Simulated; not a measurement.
Single-point calculation of AlN (part 1 of 2)

System: AlN (slab, 48 atoms in the cell).
Method: DFT PBE+D3(BJ), scalar-relativistic, plane waves, PAW, no spin polarisation.

The structure derives from an entry of the Crystallography Open Database. It belongs to a series of runs on one base structure; here: the slab at its places in the relaxed adsorbed structure.

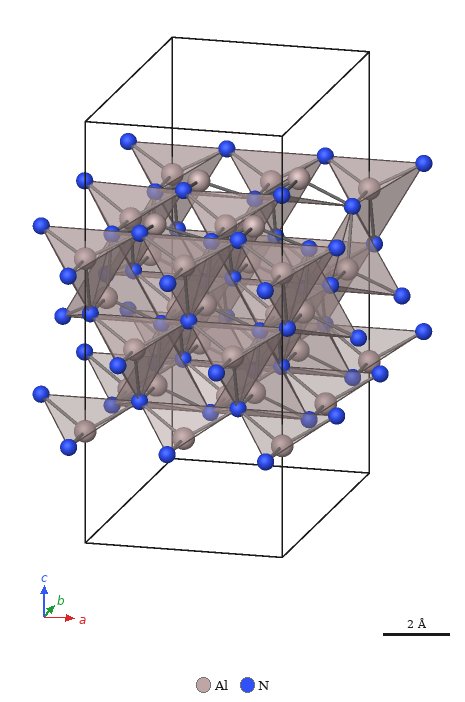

The input geometry (polyhedral view of the cell of the calculation, with the vacuum cut short, seen slightly off an axis; polyhedra are completed across the faces of the cell). An atom can appear more than once, as a periodic image.

Key numbers

- outcome: converged
- electrons treated: 192
- free energy: −22171.9702 eV
- work function, top face: 4.19 eV
- work function, bottom face: 4.05 eV
- Fermi energy: −0.228 eV
- gap on the k-point mesh: 1.05 eV
- work function (upper face): 4.19 eV
- largest force (length of the vector): 3.724 eV/Å
- hardware: 4 threads of AMD EPYC (Zen 5), 32 GiB of memory available, shared host
- wall time: 14 s (CPU time 43 s)
- peak memory: 3.6 GiB

The program warns: the structure was made exactly symmetric.

Input file
```yaml
crystal:
  lattice:
    - [6.2188310381, 0.0, 0.0]
    - [0.0, 9.95756912, 0.0]
    - [0.0, 0.0, 26.5782766044]
  atoms:
    - { symbol: Al, position: [0.5, 0.9992212452, 0.3009976952] }
    - { symbol: Al, position: [0.5, 0.4992212452, 0.3009976952] }
    - { symbol: Al, position: [0.0, 0.9992212452, 0.3009976952] }
    - { symbol: Al, position: [0.0, 0.4992212452, 0.3009976952] }
    - { symbol: "N", position: [0.5, 0.3082787548, 0.3009976952] }
    - { symbol: "N", position: [0.5, 0.8082787548, 0.3009976952] }
    - { symbol: "N", position: [0.0, 0.3082787548, 0.3009976952] }
    - { symbol: "N", position: [0.0, 0.8082787548, 0.3009976952] }
    - { symbol: Al, position: [0.75, 0.2492212452, 0.3347700483] }
    - { symbol: Al, position: [0.75, 0.7492212452, 0.3347700483] }
    - { symbol: Al, position: [0.25, 0.2492212452, 0.3347700483] }
    - { symbol: Al, position: [0.25, 0.7492212452, 0.3347700483] }
    - { symbol: "N", position: [0.75, 0.0582787548, 0.3347700483] }
    - { symbol: "N", position: [0.75, 0.5582787548, 0.3347700483] }
    - { symbol: "N", position: [0.25, 0.0582787548, 0.3347700483] }
    - { symbol: "N", position: [0.25, 0.5582787548, 0.3347700483] }
    - { symbol: Al, position: [0.75, 0.9992212452, 0.4023147547] }
    - { symbol: Al, position: [0.75, 0.4992212452, 0.4023147547] }
    - { symbol: Al, position: [0.25, 0.9992212452, 0.4023147547] }
    - { symbol: Al, position: [0.25, 0.4992212452, 0.4023147547] }
    - { symbol: "N", position: [0.75, 0.3082787548, 0.4023147547] }
    - { symbol: "N", position: [0.75, 0.8082787548, 0.4023147547] }
    - { symbol: "N", position: [0.25, 0.3082787548, 0.4023147547] }
    - { symbol: "N", position: [0.25, 0.8082787548, 0.4023147547] }
    - { symbol: Al, position: [-0.0013664797, 0.2474249288, 0.4348458062] }
    - { symbol: Al, position: [-0.0014895446, 0.7511484464, 0.435254567] }
    - { symbol: Al, position: [0.501366565, 0.2474250164, 0.4348452269] }
    - { symbol: Al, position: [0.5014905847, 0.7511462285, 0.435253439] }
    - { symbol: "N", position: [0.0001074843, 0.057616299, 0.4347488174] }
    - { symbol: "N", position: [-0.0020189349, 0.5595567826, 0.4354060934] }
    - { symbol: "N", position: [0.4998925764, 0.0576163444, 0.4347499913] }
    - { symbol: "N", position: [0.5020177432, 0.5595557981, 0.4354060753] }
    - { symbol: Al, position: [-0.0011665422, 1.0024561062, 0.5057448054] }
    - { symbol: Al, position: [0.008467157, 0.5012750154, 0.5034646328] }
    - { symbol: Al, position: [0.5011770436, 1.0024520654, 0.5057443039] }
    - { symbol: Al, position: [0.491541111, 0.501279297, 0.5034647085] }
    - { symbol: "N", position: [-0.001984845, 0.3122198825, 0.5037856352] }
    - { symbol: "N", position: [-0.0027267958, 0.8096066341, 0.5041791701] }
    - { symbol: "N", position: [0.5019992139, 0.3122243332, 0.503786804] }
    - { symbol: "N", position: [0.5027325329, 0.8096024546, 0.5041772678] }
    - { symbol: Al, position: [0.2500070753, 0.2366985784, 0.5271557238] }
    - { symbol: Al, position: [0.2500050062, 0.7402447499, 0.52838414] }
    - { symbol: Al, position: [0.750003871, 0.2386936331, 0.5334100924] }
    - { symbol: Al, position: [0.7500011232, 0.7571342097, 0.5381195865] }
    - { symbol: "N", position: [0.2500076066, 0.0603669845, 0.5343925376] }
    - { symbol: "N", position: [0.2500042957, 0.5621516409, 0.5348553866] }
    - { symbol: "N", position: [0.7500022728, 0.0599788417, 0.5346283472] }
    - { symbol: "N", position: [0.7500079695, 0.5591680447, 0.5381332865] }
basis:
  ecutwfc: 420
kpoints:
  mp_grid: { grid: [3, 2, 1] }
hamiltonian:
  xc: pbe
  dispersion: d3bj
scf:
  occupations: { method: gaussian, width: 0.05 }
output:
  forces: true
  eigenvalues: true
  write_density: true
  volumetric_format: npy
efield:
  axis: 3
  dipole_correction: true
  ramp_width: 0.04
```

Launch command:
```bash
dft run input.yaml --threads 4 --pin off --max-ram 10240MiB --backend cpu --events-out ev --progress --plain --runs-dir out
```

Log
```
Warning: the atoms were moved onto the symmetric positions of the space group found under crystal.symmetry.tolerance 1.0e-5 (fractional; no operation is sought that the atoms, as they stand in a round, miss by more than twice it, and no atom is moved by as much as it), and the run uses the moved positions. Before a round's move an operation carried an atom to 8.78e-5 Å from where it should land, the largest such distance. Atom 36 (counting from 0) moved farthest, by 5.22e-5 Å; the longest move in fractions of the cell, of whichever atom, is 0.79 of the tolerance, in 1 round. To run the atoms as typed, lower crystal.symmetry.tolerance until the operations that they miss are no longer found, or set crystal.symmetry.detect: false (a key that needs symmetry detection or time reversal refuses this as the deck is read). The positions used, in the order of the run's atom list: position: [0.5, 0.9992212452, 0.3009976952]; position: [0.5, 0.4992212452, 0.3009976952]; position: [-4.993005114179924e-17, 0.9992212452, 0.3009976952]; position: [-4.993005114179924e-17, 0.4992212452, 0.3009976952]; position: [0.5, 0.3082787548, 0.3009976952]; position: [0.5, 0.8082787548, 0.3009976952]; position: [-4.993005114179924e-17, 0.3082787548, 0.3009976952]; position: [-4.993005114179924e-17, 0.8082787548, 0.3009976952]; position: [0.75, 0.2492212452, 0.3347700483]; position: [0.75, 0.7492212452, 0.3347700483]; position: [0.24999999999999994, 0.2492212452, 0.3347700483]; position: [0.24999999999999994, 0.7492212452, 0.3347700483]; position: [0.75, 0.0582787548, 0.3347700483]; position: [0.75, 0.5582787548, 0.3347700483]; position: [0.24999999999999994, 0.0582787548, 0.3347700483]; position: [0.24999999999999994, 0.5582787548, 0.3347700483]; position: [0.75, 0.9992212452, 0.4023147547]; position: [0.75, 0.4992212452, 0.4023147547]; position: [0.24999999999999994, 0.9992212452, 0.4023147547]; position: [0.24999999999999994, 0.4992212452, 0.4023147547]; position: [0.75, 0.3082787548, 0.4023147547]; position: [0.75, 0.8082787548, 0.4023147547]; position: [0.24999999999999994, 0.3082787548, 0.4023147547]; position: [0.24999999999999994, 0.8082787548, 0.4023147547]; position: [-0.001366522350000026, 0.24742497260000001, 0.43484551655000003]; position: [-0.0014900646500000578, 0.75114733745, 0.435254003]; position: [0.50136652235, 0.24742497260000001, 0.43484551655000003]; position: [0.5014900646499999, 0.75114733745, 0.435254003]; position: [0.00010745394999994483, 0.0576163217, 0.43474940435]; position: [-0.002018339050000043, 0.55955629035, 0.43540608435]; position: [0.49989254604999994, 0.0576163217, 0.43474940435]; position: [0.50201833905, 0.55955629035, 0.43540608435]; position: [-0.0011717929000000646, 1.0024540858, 0.50574455465]; position: [0.008463022999999962, 0.5012771562, 0.50346467065]; position: [0.5011717929, 1.0024540858, 0.50574455465]; position: [0.49153697699999993, 0.5012771562, 0.50346467065]; position: [-0.0019920294500000804, 0.31222210785, 0.5037862196]; position: [-0.002729664350000029, 0.80960454435, 0.50417821895]; position: [0.50199202945, 0.31222210785, 0.5037862196]; position: [0.50272966435, 0.80960454435, 0.50417821895]; position: [0.24999999999999994, 0.2366985784, 0.5271557238]; position: [0.24999999999999994, 0.7402447499, 0.52838414]; position: [0.75, 0.2386936331, 0.5334100924]; position: [0.75, 0.7571342097, 0.5381195865]; position: [0.24999999999999994, 0.0603669845, 0.5343925376]; position: [0.24999999999999994, 0.5621516409, 0.5348553866]; position: [0.75, 0.0599788417, 0.5346283472]; position: [0.75, 0.5591680447, 0.5381332865];
Engine: dft, x86_64-unknown-linux-gnu
Pseudopotentials: kind: paw
Pseudopotential: Al, paw, valence charge 3, recommended cutoff 420 eV (normal), Al.paw
Pseudopotential: N, paw, valence charge 5, recommended cutoff 420 eV (normal), N.paw
Functional definition: PBE
  parameter kappa = 0.804
  parameter beta = 0.06672455060314922
  exchange = pbe_x(kappa = kappa, mu = beta*pi^2/3)
  correlation = pbe_c(beta = beta)
Crystal: 48 atoms, lattice volume = 1645.845 Å³
Basis set: ecut = 420 eV, 32269 PW (Γ), exchange–correlation on 90×144×360 points (8 copies of the dense FFT grid, shifted against one another)
Bands: 144, of which v1, the nominal top of the filled ones, is band 96 counted from 1 (95 counted from 0)
Symmetry: 2 space group operations
Space group: Pm (ITA 6), of the structure as read, at distance tolerance 1.2e-4 Å
k-points: 4 of 6
Non-local potential: Al, projectors of the file, l = 0: 2, l = 1: 2, l = 2: 1
Non-local potential: N, projectors of the file, l = 0: 2, l = 1: 2, l = 2: 1
PAW form: soft (Blöchl's): semilocal exchange-correlation on the pseudo side does not see the compensation charge
PAW one-centre angular grid: Al, 110 points (default); XC on 64 Gauss nodes
PAW one-centre angular grid: N, 110 points (default); XC on 64 Gauss nodes
Initial density: superposition of atomic densities (neutral atoms: chi_scale 0, normalization atom), corrected by the library's trained network
Initial wavefunctions: pseudopotential atomic-orbital guess
Functional: x = pbe(κ = 0.804, μ = 0.2195149727645171), c = pbe(β = 0.06672455060314922)
SCF iter   1: F=—  HF=-22171.970670 eV  |F-HF|=—  |Δ(HF+E_count)|=         —  Δρ=1.54e-3  dr2=5.71e-2  ethr=1.77e-3  p=0.014 e·Å  D=1.55e-3 V/Å  ΔV_dip=-0.04 eV  dr2_dipole=1.77e-3  V_vac-E_F(+/−)=4.05/4.09 eV  ⟨swp⟩=12.0  Hψ=3998  notcnv=0  defer=107
efield: sawtooth ramp at fractional position 0.8996 (placed from the atoms, in the widest stretch of the axis that holds none; the zero of the levels goes with the place), width 0.0400; the density the first Hamiltonian is built on has a dipole p = 0.014 e·Å; the dipole correction subtracts the counter field D = 1.55e-3 V/Å, which shifts the + side's vacuum level by -0.04 eV against the − side's; the planar-averaged density in the ramp window peaks in size at 7.9e-7 e/Å³
preconditioner: auto → Resta (q_TF=auto, 1.907 Å⁻¹)  ε∞=2.3  [insulator: Δε(μ)=1.176 eV  Ē_g=11.266 eV  σ=0.050 eV  W_gap=1.00  n_scr=188 (ndim 8)  ℏωp=12.7 eV  f_vac=0.622  D(μ)=0.00/eV (n_scr^D=0)  ε∞_Penn≈2.3  vacuum switching on, ρ_ref=9.2e-3 e/Å³]
SCF iter   2: F=—  HF=-22171.968528 eV  |F-HF|=—  |Δ(HF+E_count)|=   2.14e-3  Δρ=9.88e-4  dr2=1.57e-2  ethr=2.97e-5  p=-0.035 e·Å  D=-3.87e-3 V/Å  ΔV_dip=0.10 eV  dr2_dipole=1.23e-5  V_vac-E_F(+/−)=4.13/4.03 eV  ⟨swp⟩=2.2  Hψ=1097  notcnv=0  defer=155
SCF iter   3: F=—  HF=-22171.969856 eV  |F-HF|=—  |Δ(HF+E_count)|=   1.33e-3  Δρ=4.66e-4  dr2=3.91e-3  ethr=8.17e-6  p=-0.037 e·Å  D=-4.03e-3 V/Å  ΔV_dip=0.11 eV  dr2_dipole=1.72e-5  V_vac-E_F(+/−)=4.16/4.06 eV  ⟨swp⟩=2.0  Hψ=725  notcnv=0  defer=155
SCF iter   4: F=—  HF=-22171.971322 eV  |F-HF|=—  |Δ(HF+E_count)|=   1.47e-3  Δρ=2.37e-4  dr2=1.13e-3  ethr=2.04e-6  p=-0.040 e·Å  D=-4.36e-3 V/Å  ΔV_dip=0.12 eV  dr2_dipole=2.71e-5  V_vac-E_F(+/−)=4.16/4.04 eV  ⟨swp⟩=2.0  Hψ=708  notcnv=0  defer=155
SCF iter   5: F=—  HF=-22171.971774 eV  |F-HF|=—  |Δ(HF+E_count)|=   4.52e-4  Δρ=6.36e-5  dr2=8.48e-5  ethr=5.86e-7  p=-0.047 e·Å  D=-5.12e-3 V/Å  ΔV_dip=0.14 eV  dr2_dipole=2.19e-6  V_vac-E_F(+/−)=4.18/4.05 eV  ⟨swp⟩=2.0  Hψ=743  notcnv=0  defer=155
SCF iter   6: F=—  HF=-22171.970177 eV  |F-HF|=—  |Δ(HF+E_count)|=   1.60e-3  Δρ=3.03e-5  dr2=1.73e-5  ethr=4.42e-8  p=-0.049 e·Å  D=-5.38e-3 V/Å  ΔV_dip=0.14 eV  dr2_dipole=7.19e-8  V_vac-E_F(+/−)=4.19/4.05 eV  ⟨swp⟩=3.0  Hψ=795  notcnv=0  defer=155
SCF iter   7: F=—  HF=-22171.970182 eV  |F-HF|=—  |Δ(HF+E_count)|=   5.01e-6  Δρ=1.20e-5  dr2=2.24e-6  ethr=9.00e-9  p=-0.049 e·Å  D=-5.44e-3 V/Å  ΔV_dip=0.14 eV  dr2_dipole=4.59e-10  V_vac-E_F(+/−)=4.19/4.05 eV  ⟨swp⟩=2.0  Hψ=738  notcnv=0  defer=155
SCF iter   8: F=—  HF=-22171.970183 eV  |F-HF|=—  |Δ(HF+E_count)|=   1.05e-6  Δρ=3.96e-6  dr2=2.55e-7  ethr=1.17e-9  p=-0.050 e·Å  D=-5.44e-3 V/Å  ΔV_dip=0.14 eV  dr2_dipole=2.43e-9  V_vac-E_F(+/−)=4.19/4.05 eV  ⟨swp⟩=2.0  Hψ=708  notcnv=0  defer=155
SCF iter   9: F=-22171.970184 eV  HF=-22171.970184 eV  |F-HF|=8.33e-9  |Δ(HF+E_count)|=   5.26e-7  Δρ=1.52e-6  dr2=4.46e-8  ethr=5.21e-11  p=-0.050 e·Å  D=-5.45e-3 V/Å  ΔV_dip=0.14 eV  dr2_dipole=8.20e-10  V_vac-E_F(+/−)=4.19/4.05 eV  ⟨swp⟩=29.2  Hψ=4874  notcnv=0
SCF 1 converged in 9 iterations: F = -22171.970184 eV  dr2 = 4.46e-8
  greatest PAW one-centre occupation: 0.795 electrons in one spin orbital (limit 2), on the N atom at site 45 (counted from 0), in its partial waves of l = 0
SCF converged after 9 iterations
Free energy (F): -22171.970184 eV
Harris-Foulkes:  -22171.970184 eV  (|F-HF|=8.33e-9)
Internal energy: -22171.970184 eV  (E = F + TS)
E sigma→0 (E₀):  -22171.970184 eV
Fermi energy:    -0.227869 eV
Dipole field:    D = -0.005438 V/Å  (p = -0.049460 e·Å, saw-weighted, corrected)
Work function:   Φ+ = 4.1908 eV   Φ− = 4.0462 eV
Levels:          The Fermi level and band energies are counted from a zero that moves with the ramp; work functions are not
--- Per-component energies (eV) ---
  E_band       = -1279.029049
  E_kinetic    = 3780.555451
  E_local      = -123761.894978  (includes V_loc(G=0)·N_el)
  E_nonlocal   = 1333.803804
  E_hartree    = 60243.816905
  E_xc         = -2424.968071
  E_vxc        = -2564.955994  (∫ρ·V_xc dr)
  E_paw        = -14279.839053  (= ΣΔE_a)
  E_vpaw       = -554.137643  (= ΣTr[D̂ρ^β])
  E_aug_tail   = 0.002295  (compensation charges beyond the density's cutoff)
  E_efield     = 0.000134  (sawtooth field / dipole correction)
  E_vefield    = -0.027138  (∫n·V_field dr)
  E_ewald      = 52946.172878
  E_disp       = -9.619550  (pairwise vdW)
  E_smearing   = -0.000000  (= −TS)
  E_closure    = 0.000000  (closes the sum)
  Σ components = -22171.970184   (vs F -22171.970184, Δ=0.00e0)
```
